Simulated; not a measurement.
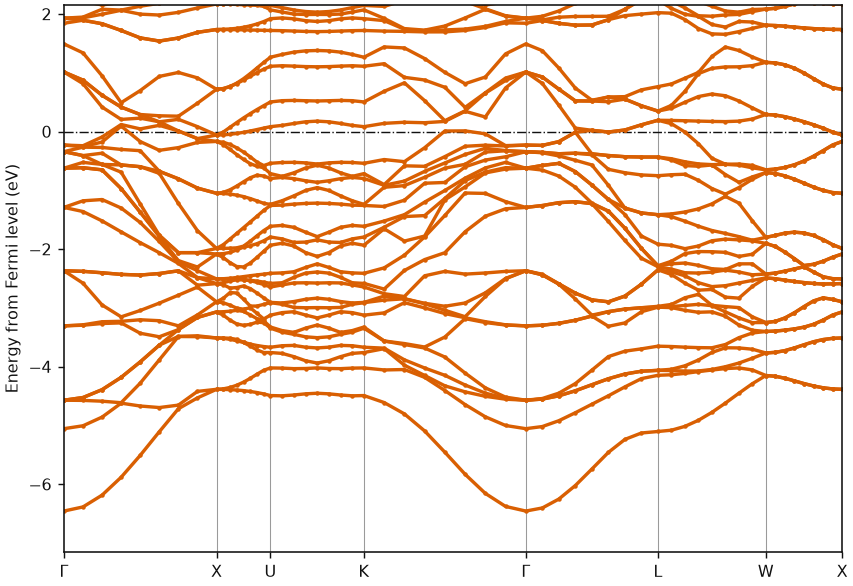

Band structure. Energies are counted from the Fermi level. The path runs straight from each named point to the next.

Which system does the plot belong to?
A. ThTe, space group Pm-3m (No. 221), 2 atoms in the cell; PBE
B. ThRu2, space group Fd-3m (No. 227), 6 atoms in the cell; PBE
C. PaO, space group Fm-3m, 2 atoms in the cell; LDA

B. A metal: bands cross the Fermi level along this path. At W the nearest levels lie 0.65 eV below and 0.29 eV above the Fermi level. A face-centred cubic lattice: the path Γ–X–U–K–Γ–L–W–X runs through the special points of its Brillouin zone.

Method: DFT, PBE, PAW with the program's default frozen-core files, scalar-relativistic, no spin polarisation, 7×7×7 k mesh, Fermi-Dirac smearing of 0.05 eV.

Spin-orbit coupling is left out, which matters for Th.

Time and hardware: 3 timed runs behind this (inputs of 2 to 6 atoms) took 17 to 18 s of wall time each, on 1 to 2 threads (processor not recorded). The program was a development build.
